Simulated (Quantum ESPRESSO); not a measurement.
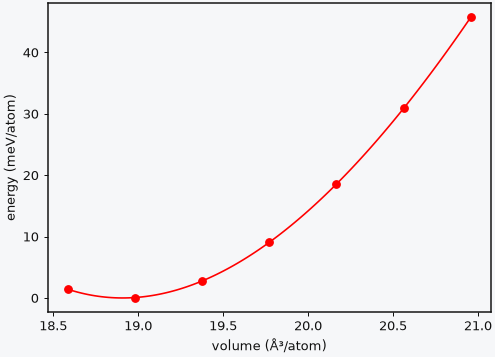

The picture above shows the energy against volume for EuZn₂P₂, space group P-3m1 (No. 164).

Structure:
```cif
data_structure
_symmetry_space_group_name_H-M 'P 1'
_symmetry_Int_Tables_number 1
_cell_length_a 4.0642
_cell_length_b 4.0642
_cell_length_c 6.9107
_cell_angle_alpha 90.000
_cell_angle_beta 90.000
_cell_angle_gamma 120.000
_cell_volume 98.86
loop_
_atom_site_label
_atom_site_type_symbol
_atom_site_fract_x
_atom_site_fract_y
_atom_site_fract_z
_atom_site_occupancy
Eu1 Eu 0.00000 0.00000 0.00000 1
Zn1 Zn 0.33333 0.66667 0.63406 1
Zn2 Zn 0.66667 0.33333 0.36594 1
P1 P 0.33333 0.66667 0.27023 1
P2 P 0.66667 0.33333 0.72977 1
```

Calculation (Quantum ESPRESSO 7.5): plane-wave DFT, collinear spins; energies at scaled volumes of the given cell, shape and fractions fixed, counted from the fit's minimum, third-order Birch-Murnaghan fit. Level: PBEsol, collinear spin.

- k mesh: 8×8×4
- occupations: Fermi–Dirac
- smearing width: 0.05 eV
- potentials: SSSP 1.3 efficiency PBE
- wave cutoff: 748.3 eV
- density cutoff: 5987 eV

From this curve and the settings, what does the calculation give for the pressure and cell moment at the same points?

The pressure falls from 1.38 GPa at volume 18.58 Å³/atom to −6.56 GPa at 20.96 Å³/atom, and changes sign near 18.89 Å³/atom. The cell moment stays at about 6.98 μB.

```
volume (Å³/atom)  pressure (GPa)  cell moment (μB)
           18.58            1.38              6.98
           18.98           -0.40              6.98
           19.38           -1.94              6.99
           19.77           -3.26              6.99
           20.17           -4.52              6.99
           20.56           -5.62              6.98
           20.96           -6.56              6.98
```

Limits of the calculation: potentials made for another functional; the atomic fractions, and in a volume scan the shape, are frozen while scaling, which makes layered, chain and framework solids too stiff.

Time and hardware: the PBEsol equation of state behind this (5 atoms in its input) took 22 min on 2 MPI ranks of Intel Xeon 6975P-C (Granite Rapids). The command was `OMP_NUM_THREADS=1 mpirun -n 2 pw.x -nk 2 -in pw.in > pw.out`. The host was shared with other jobs, which can slow a run.
